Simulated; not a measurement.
Band-structure calculation, with input and output: TiCl4 (part 1 of 2)

- system: TiCl4 (P2₁/c, 20 atoms in the cell)
- method: DFT PBEsol, scalar-relativistic, plane waves, PAW, no spin polarisation

The structure derives from an entry of the Crystallography Open Database. Figures and captions count atoms from 1; the log counts them from 0 in places.

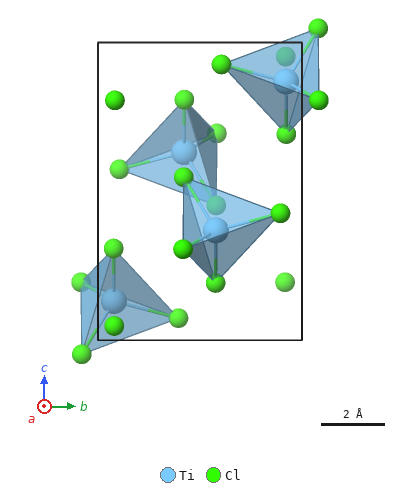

**Figure 1.** The structure (polyhedral view of the cell of the calculation, along the a axis; polyhedra are completed across the faces of the cell).

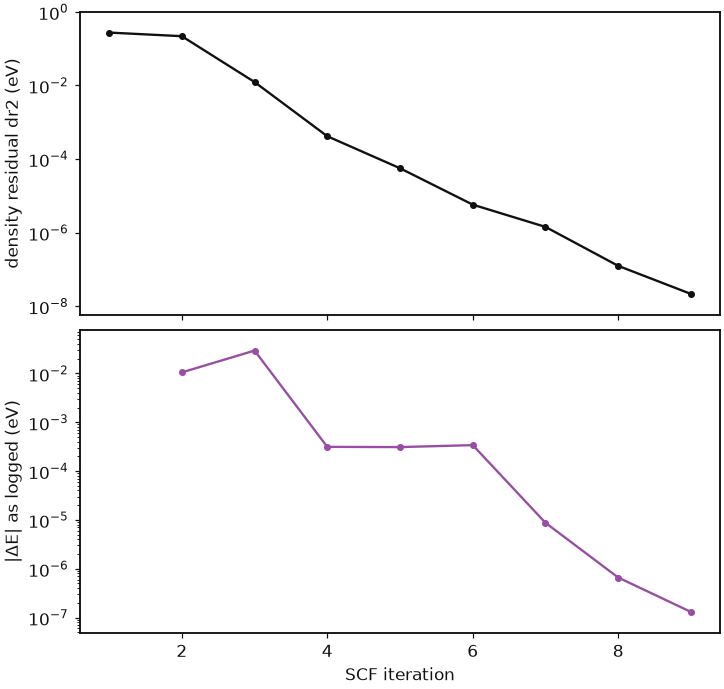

**Figure 2.** Convergence of the self-consistent field: density residual dr2 and size of the energy change against the SCF iteration. The residual falls at every step.

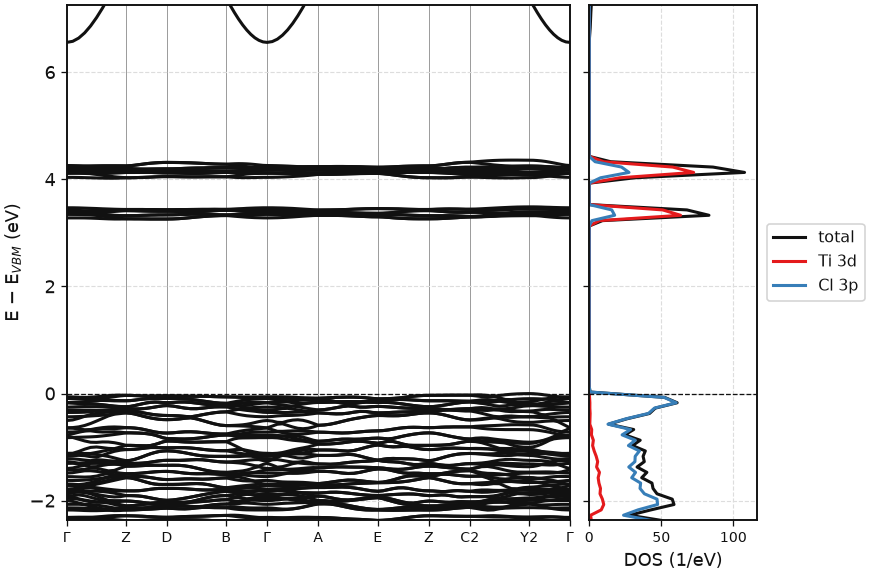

**Figure 3.** Band structure along Γ–Z–D–B–Γ–A–E–Z–C2–Y2–Γ and density of states (projected on Löwdin-orthogonalised atomic shells), with energies from the valence-band top. There is a gap of 3.26 eV on this path.

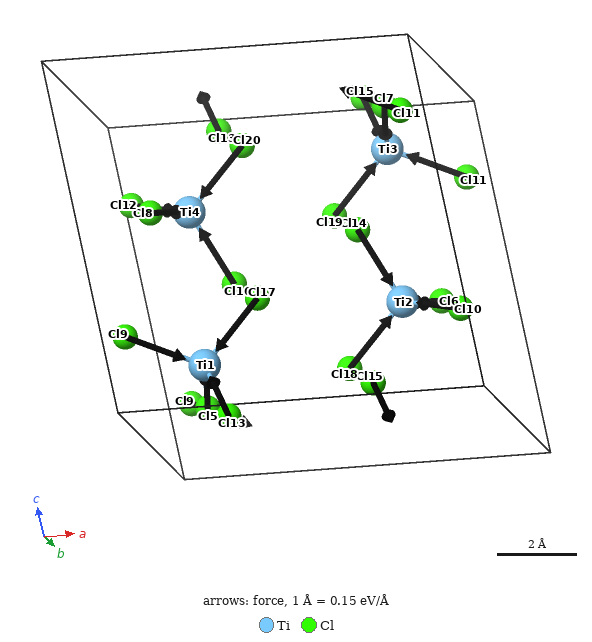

**Figure 4.** Forces on the atoms as black arrows (ball-and-stick view of the cell of the calculation, seen at an oblique angle; bonded neighbours outside the cell are drawn too; atoms are numbered from 1 in the order of the input); the smallest are left out. The largest act on Cl5, Cl6, Cl7, Cl8, Cl13, Cl14 and 6 more (0.26 eV/Å); Cl9, Cl10, Cl11, Cl12 (0.25 eV/Å). The geometry is not a stationary point of this energy.

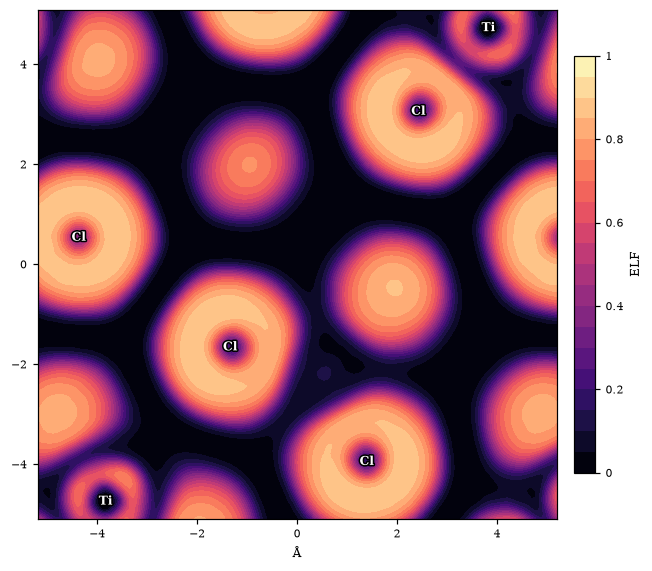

**Figure 5.** ELF on the (010) plane of the conventional cell. The section cuts through Ti and Cl sites. Ti–Cl (2.18 Å): the ELF is about 0.45 at the midpoint. The strong features right at Ti lie inside the PAW spheres (semicore, d or f shells) and say nothing about bonding. In a PAW calculation such maps are meaningful between the atoms, not at the nuclei.

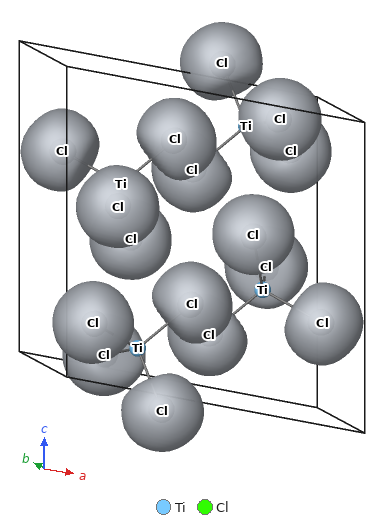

**Figure 6.** Isosurface of the ELF at 0.7 (grey), seen slightly off an axis. Core shells and regions of very low density are left out. Sticks mark near contacts. The outline is the cell set on symmetry axes. Along the contacts the grid gives the following. Ti–Cl (2.18 Å): the ELF is about 0.45 at the midpoint.

The input and output of the run follow.

The input
```yaml
crystal:
  lattice:
    - [9.6796688448, 0.0, 0.0105407463]
    - [0.0, 6.4893470439, 0.0]
    - [-2.032484829, 0.0, 9.4696521108]
  atoms:
    - { symbol: Ti, position: [0.2503698851, 0.0777872771, 0.1312814039] }
    - { symbol: Ti, position: [0.7496301149, 0.5777872771, 0.3687185961] }
    - { symbol: Ti, position: [0.7496301149, 0.9222127229, 0.8687185961] }
    - { symbol: Ti, position: [0.2503698851, 0.4222127229, 0.6312814039] }
    - { symbol: Cl, position: [0.1890206068, 0.3945452729, 0.0739122739] }
    - { symbol: Cl, position: [0.8109793932, 0.8945452729, 0.4260877261] }
    - { symbol: Cl, position: [0.8109793932, 0.6054547271, 0.9260877261] }
    - { symbol: Cl, position: [0.1890206068, 0.1054547271, 0.5739122739] }
    - { symbol: Cl, position: [0.0756006106, 0.9170488809, 0.1944464563] }
    - { symbol: Cl, position: [0.9243993894, 0.4170488809, 0.3055535437] }
    - { symbol: Cl, position: [0.9243993894, 0.0829511191, 0.8055535437] }
    - { symbol: Cl, position: [0.0756006106, 0.5829511191, 0.6944464563] }
    - { symbol: Cl, position: [0.3072979001, 0.9202946408, 0.9525172071] }
    - { symbol: Cl, position: [0.6927020999, 0.4202946408, 0.5474827929] }
    - { symbol: Cl, position: [0.6927020999, 0.0797053592, 0.0474827929] }
    - { symbol: Cl, position: [0.3072979001, 0.5797053592, 0.4525172071] }
    - { symbol: Cl, position: [0.4315182118, 0.0766034045, 0.3078605042] }
    - { symbol: Cl, position: [0.5684817882, 0.5766034045, 0.1921394958] }
    - { symbol: Cl, position: [0.5684817882, 0.9233965955, 0.6921394958] }
    - { symbol: Cl, position: [0.4315182118, 0.4233965955, 0.8078605042] }
basis:
  ecutwfc: 420
kpoints:
  mp_grid: { grid: [4, 4, 4] }
  band_path:
    path:
      - [0.0, 0.0, 0.0]
      - [0.0, 0.5, 0.0]
      - [0.0, 0.5, 0.5]
      - [0.0, 0.0, 0.5]
      - [0.0, 0.0, 0.0]
      - [-0.5, 0.0, 0.5]
      - [-0.5, 0.5, 0.5]
      - [0.0, 0.5, 0.0]
      - [-0.5, 0.5, 0.0]
      - [-0.5, 0.0, 0.0]
      - [0.0, 0.0, 0.0]
    npoints: 10
hamiltonian:
  xc: pbesol
scf:
  occupations: { method: gaussian, width: 0.02 }
  n_extra_bands: 50
output:
  forces: true
  stress: true
  eigenvalues: true
  populations: true
  dos: { projected: true, de: 0.02, nscf_kmesh: { grid: [6, 6, 6] } }
  bader: false
  write_density: true
  write_potential: true
  elf: true
  volumetric_format: npy
```

Command:
```bash
dft run input.yaml --threads 4 --pin off --max-ram 10240MiB --backend cpu --events-out ev --progress --plain --runs-dir out
```

Output
```
scf.n_extra_bands = 50 over 80 filled bands (N_el = 160.0): the run solves 130 bands
Engine: dft, x86_64-unknown-linux-gnu
Pseudopotentials: kind: paw
Pseudopotential: Ti, paw, valence charge 12, recommended cutoff 420 eV (normal), Ti.paw
Pseudopotential: Cl, paw, valence charge 7, recommended cutoff 420 eV (normal), Cl.paw
Functional definition: PBEsol
  exchange = pbesol_x
  correlation = pbesol_c
Crystal: 20 atoms, lattice volume = 594.973 Å³
Basis set: ecut = 420 eV, 11647 PW (Γ), exchange–correlation on 144×90×144 points (8 copies of the dense FFT grid, shifted against one another)
Bands: 130, of which v1, the nominal top of the filled ones, is band 80 counted from 1 (79 counted from 0)
Symmetry: 4 space group operations
Space group: P21/c (ITA 14), of the structure as read, at distance tolerance 8.4e-5 Å
k-points: 30 of 64
Non-local potential: Ti, projectors of the file, l = 0: 3, l = 1: 2, l = 2: 3, l = 3: 1
Non-local potential: Cl, projectors of the file, l = 0: 2, l = 1: 2, l = 2: 2
PAW form: soft (Blöchl's): semilocal exchange-correlation on the pseudo side does not see the compensation charge
PAW frozen core: Ti, regenerated for the run's functional, and the local potential with it (the file was generated under x = pbe(κ = 0.804, μ = 0.2195149727645171), c = pbe(β = 0.06672455060314922))
PAW frozen core: Cl, regenerated for the run's functional, and the local potential with it (the file was generated under x = pbe(κ = 0.804, μ = 0.2195149727645171), c = pbe(β = 0.06672455060314922))
PAW one-centre angular grid: Ti, 590 points (default); XC on 64 Gauss nodes
PAW one-centre angular grid: Cl, 110 points (default); XC on 64 Gauss nodes
Initial density: superposition of atomic densities (neutral atoms: chi_scale 0, normalization atom), corrected by the library's trained network
Initial wavefunctions: pseudopotential atomic-orbital guess
Functional: x = pbesol(κ = 0.804, μ = 0.12345679012345678), c = pbesol(β = 0.046)
SCF iter   1: F=—  HF=-26899.470768 eV  |F-HF|=—  |Δ(HF+E_count)|=         —  Δρ=4.60e-3  dr2=2.72e-1  ethr=1.77e-3  ⟨swp⟩=6.0  Hψ=17424  notcnv=0  defer=686
preconditioner: auto → Resta (q_TF=auto, 2.192 Å⁻¹)  ε∞=3.1  [insulator: Δε(μ)=3.150 eV  Ē_g=11.750 eV  σ=0.020 eV  W_gap=1.00  n_scr=104 (ndim 8)  ℏωp=17.2 eV  f_vac=0.082  D(μ)=0.00/eV (n_scr^D=0)  ε∞_Penn≈3.1]
SCF iter   2: F=—  HF=-26899.460249 eV  |F-HF|=—  |Δ(HF+E_count)|=   1.05e-2  Δρ=4.88e-3  dr2=2.17e-1  ethr=1.70e-4  ⟨swp⟩=4.0  Hψ=6418  notcnv=0  defer=1260
SCF iter   3: F=—  HF=-26899.430803 eV  |F-HF|=—  |Δ(HF+E_count)|=   2.94e-2  Δρ=1.24e-3  dr2=1.23e-2  ethr=1.36e-4  ⟨swp⟩=2.0  Hψ=4215  notcnv=0  defer=1260
SCF iter   4: F=—  HF=-26899.430491 eV  |F-HF|=—  |Δ(HF+E_count)|=   3.13e-4  Δρ=2.84e-4  dr2=4.14e-4  ethr=7.70e-6  ⟨swp⟩=2.0  Hψ=4320  notcnv=0  defer=1260
SCF iter   5: F=—  HF=-26899.430801 eV  |F-HF|=—  |Δ(HF+E_count)|=   3.10e-4  Δρ=7.51e-5  dr2=5.58e-5  ethr=2.59e-7  ⟨swp⟩=2.5  Hψ=4998  notcnv=0  defer=1260
SCF iter   6: F=—  HF=-26899.431140 eV  |F-HF|=—  |Δ(HF+E_count)|=   3.40e-4  Δρ=2.56e-5  dr2=5.72e-6  ethr=3.49e-8  ⟨swp⟩=2.0  Hψ=4080  notcnv=0  defer=1260
SCF iter   7: F=—  HF=-26899.431149 eV  |F-HF|=—  |Δ(HF+E_count)|=   8.71e-6  Δρ=1.25e-5  dr2=1.42e-6  ethr=3.57e-9  ⟨swp⟩=2.4  Hψ=4423  notcnv=0  defer=1260
SCF iter   8: F=—  HF=-26899.431150 eV  |F-HF|=—  |Δ(HF+E_count)|=   6.59e-7  Δρ=3.51e-6  dr2=1.24e-7  ethr=8.87e-10  ⟨swp⟩=2.0  Hψ=4080  notcnv=0  defer=1260
SCF iter   9: F=-26899.431150 eV  HF=-26899.431150 eV  |F-HF|=5.84e-9  |Δ(HF+E_count)|=   1.30e-7  Δρ=1.49e-6  dr2=2.14e-8  ethr=6.25e-11  ⟨swp⟩=20.1  Hψ=31941  notcnv=0
SCF 1 converged in 9 iterations: F = -26899.431150 eV  dr2 = 2.14e-8
  greatest PAW one-centre occupation: 0.999 electrons in one spin orbital (limit 2), on the Ti atom at site 3 (counted from 0), in its partial waves of l = 0
NSCF: frozen V_eff on 101 k-points
NSCF: frozen V_eff on 80 k-points
SCF converged after 9 iterations
Free energy (F): -26899.431150 eV
Harris-Foulkes:  -26899.431150 eV  (|F-HF|=5.84e-9)
Internal energy: -26899.431150 eV  (E = F + TS)
E sigma→0 (E₀):  -26899.431150 eV
Fermi energy:    1.726560 eV
--- Per-component energies (eV) ---
  E_band       = -1729.382247
  E_kinetic    = 3645.038681
  E_local      = -11343.636865  (includes V_loc(G=0)·N_el)
  E_nonlocal   = 490.091229
  E_hartree    = 4259.527415
  E_xc         = -2070.868121
  E_vxc        = -2411.772580  (∫ρ·V_xc dr)
  E_paw        = -14351.543219  (= ΣΔE_a)
  E_vpaw       = -628.163774  (= ΣTr[D̂ρ^β])
  E_aug_tail   = 0.001966  (compensation charges beyond the density's cutoff)
  E_ewald      = -7529.854687
  E_core_change = 1.812451  (= ΣΔE_core)
  E_smearing   = -0.000000  (= −TS)
  E_closure    = -0.000000  (closes the sum)
  Σ components = -26899.431150   (vs F -26899.431150, Δ=0.00e0)
```

The PBEsol single point behind this (20 atoms in its input) took 7.3 min of wall time on 4 threads of Intel Xeon at 2.5 GHz (Skylake/Cascade Lake), with a peak memory of 4.8 GiB. The host was shared with other jobs. The program was a development build.
